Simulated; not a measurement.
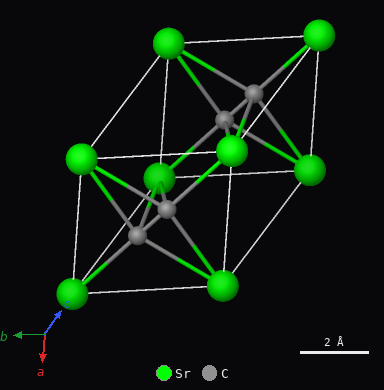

This ball-and-stick model is shown from a general direction. The box is the simulation cell; atoms on or close to its faces, edges and corners are drawn wherever they repeat.

Input used:
```yaml
crystal:
  lattice:
    - [-2.0504760916, 2.0504760916, 3.4029309024]
    - [2.0504760916, -2.0504760916, 3.4029309024]
    - [2.0504760916, 2.0504760916, -3.4029309024]
  atoms:
    - { symbol: Sr, position: [0.0, 0.0, 0.0] }
    - { symbol: C, position: [0.4079583394, 0.4079583394, 0.0] }
    - { symbol: C, position: [0.5920416606, 0.5920416606, 0.0] }
kpoints:
  mp_grid: { grid: [8, 8, 8] }
  band_path:
    path:
      - [[0.0, 0.0, 0.0], [-7.66225732363e-18, 7.66225732363e-18, 0.5], [0.25, 0.25, 0.25], [-1.990591282353e-17, 0.5, 1.990591282353e-17], [0.0, 0.0, 0.0], [0.5, 0.5, -0.5], [0.3407701737804, 0.6592298262196, -0.3407701737804]]
      - [[-0.3407701737804, 0.3407701737804, 0.3407701737804], [0.0, 0.0, 0.0]]
      - [[-7.66225732363e-18, 7.66225732363e-18, 0.5], [-0.1815403475608, 0.1815403475608, 0.5]]
      - [[0.5, 0.5, -0.1815403475608], [0.5, 0.5, -0.5]]
    npoints: 10
hamiltonian:
  xc: pbe
scf:
  occupations: { method: fermi_dirac, width: 0.02 }
  n_extra_bands: 4
output:
  forces: true
  stress: true
  eigenvalues: true
  write_density: true
  write_potential: true
  elf: true
  volumetric_format: npy
```
Run as:
```sh
dft run input.yaml --threads 2 --pin off --max-ram 2211MiB --backend cpu --events-out ev --progress --plain --runs-dir out
```

Results below were computed with an electronic-structure code, DFT, PBE, plane waves, PAW; the settings were an energy cutoff of 420 eV, 8×8×8 k-mesh, Fermi-Dirac smearing of 0.02 eV, no spin polarisation.

Question: Is the electronic structure metallic or gapped?

Answer: A semiconductor at this level, with a gap of 1.68 eV, indirect; the smallest direct gap is 2.47 eV.

Question: What pressure does the calculation give for this cell?

Answer: The computed pressure is 1.1 GPa (compressed: it would expand). The stress isn't hydrostatic: its largest component is 2.2 GPa in size.

Provenance: a structure listed in the Materials Project. Earlier steps of the study may have refined or changed the cell and positions. It went into a calculation with the program.

At this level of theory the cell isn't at rest (forces up to 0.6 eV/Å), so its distances can differ from those at equilibrium, the more so the softer the solid.

The PBE band structure behind this (3 atoms in its input) took 2.1 s on 2 threads of Arm Neoverse V2, with a peak memory of 0.32 GiB. The host was shared with other jobs. The program was a development build.
